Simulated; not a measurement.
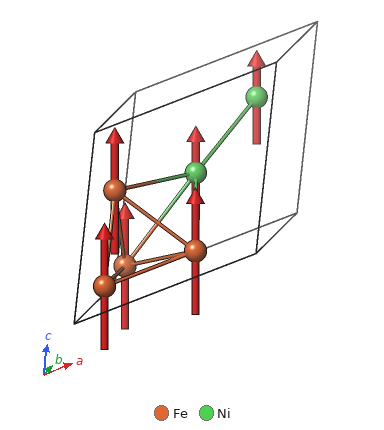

We look at a ball-and-stick model of the crystal slightly off an axis. Thin lines show the simulation cell, with boundary atoms drawn in all their periodic places. Arrows are the site magnetic moments above 0.25 μB; longer means larger, and red and blue are up and down (without spin-orbit coupling the axis itself is arbitrary).

This is the state reached for Fe₂Ni. Run with an electronic-structure code, DFT PBE, scalar-relativistic, plane waves, PAW and these settings: a basis cut at 420 eV, a 10×10×10 mesh of k-points, Gaussian smearing of 0.1 eV, collinear spins.

### How are the moments ordered?

Ferromagnetic (within this cell). Site moments: 4 Fe +2.1 μB and 2 Ni +0.8 μB. The net spin moment of the whole cell is 9.8 μB.

Provenance: a structure listed in the Materials Project. The geometry was optimised with the program, DFT PBE, scalar-relativistic, plane waves, PAW.

The PBE cell relaxation behind this (6 atoms in its input) took 2.3 min on one thread of Intel Xeon Platinum 8488C (Sapphire Rapids), with a peak memory of 0.68 GiB. The host was shared with other jobs. The program was a development build.
